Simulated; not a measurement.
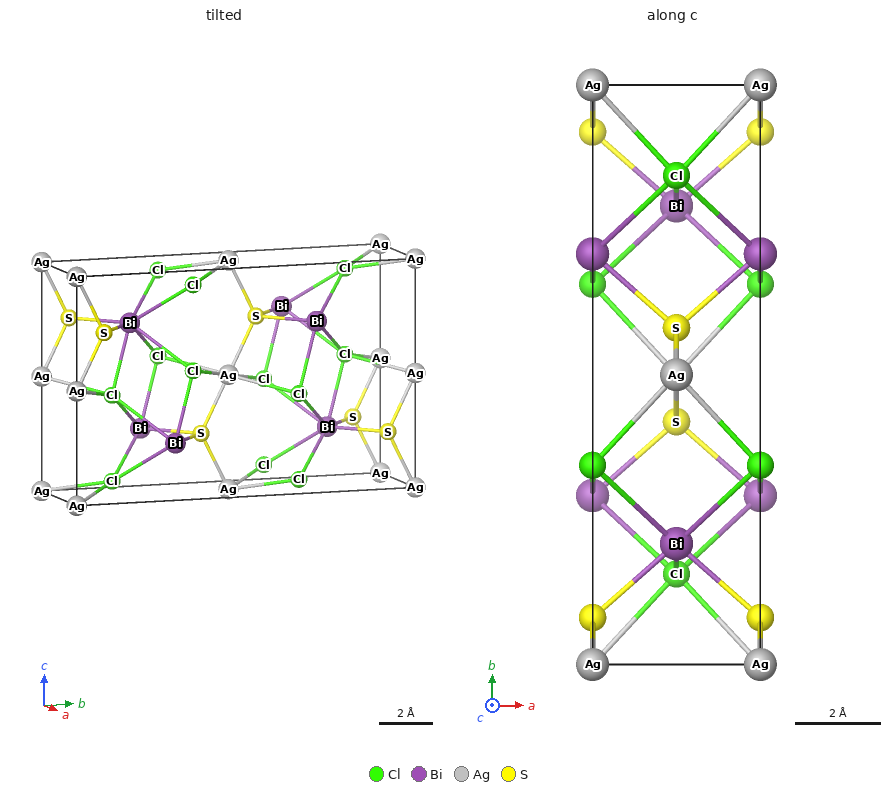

This ball-and-stick model is shown slightly off an axis and along the c axis. The outline marks the conventional unit cell. Cell: a = 3.99 Å, b = 13.77 Å, c = 8.86 Å, α = 90.00°, β = 90.00°, γ = 90.00°.

Where the cell comes from: a structure as deposited in the Crystallography Open Database, scaled to 101.3 % of the listed volume. No relaxation was applied. It was the input of a calculation with the program.

**What structure is drawn here?**

The stoichiometry is AgBiSCl₂. It takes space group Cmcm (No. 63) on a base-centred orthorhombic lattice. The cell comprises 4 formula units: 4 Ag, 4 Bi, 4 S, 8 Cl. Numbers of contacts at bonding distance: Ag 6, Bi 8, S 4 and Cl 5.

The calculation used an electronic-structure code, DFT, PAW plane waves, PBE, with a basis cut at 420 eV, k-points about 0.24 Å⁻¹ apart, Gaussian smearing of 0.036 eV, no spin polarisation.

**Does it come out as a metal, or with a gap?**

A semiconductor at this level, with a gap of 1.04 eV on the k-mesh.

**How charged are the atoms, by the Bader scheme?**

Ag +0.49 e; Bi +1.47 e; S -0.72 e; Cl -0.62 e.

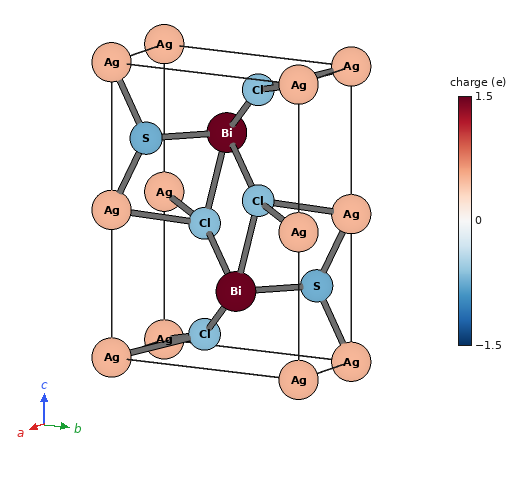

The atoms coloured by those charges. The run's cell of 10 atoms is drawn, so axes and origin can differ from the first picture.

**Do the forces and the stress vanish for this geometry?**

No. The largest force is 0.29 eV/Å. The pressure is 1.1 GPa. The stress isn't hydrostatic: its largest component is 1.9 GPa in size.

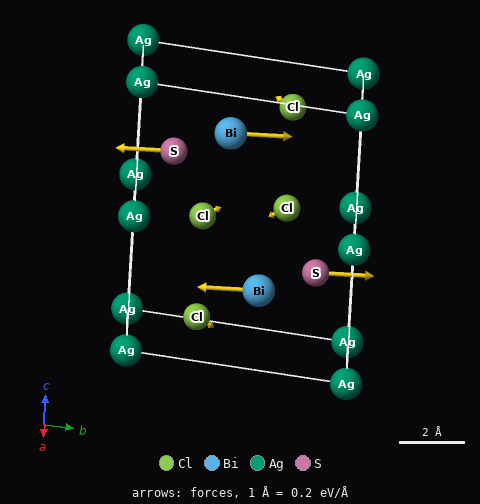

The forces as arrows. The run's cell of 10 atoms is drawn, so axes and origin can differ from the first picture.

Time and hardware: the run behind this (10 atoms in its input) needed 84 s (wall time) on one thread (processor not recorded). The program was a development build.
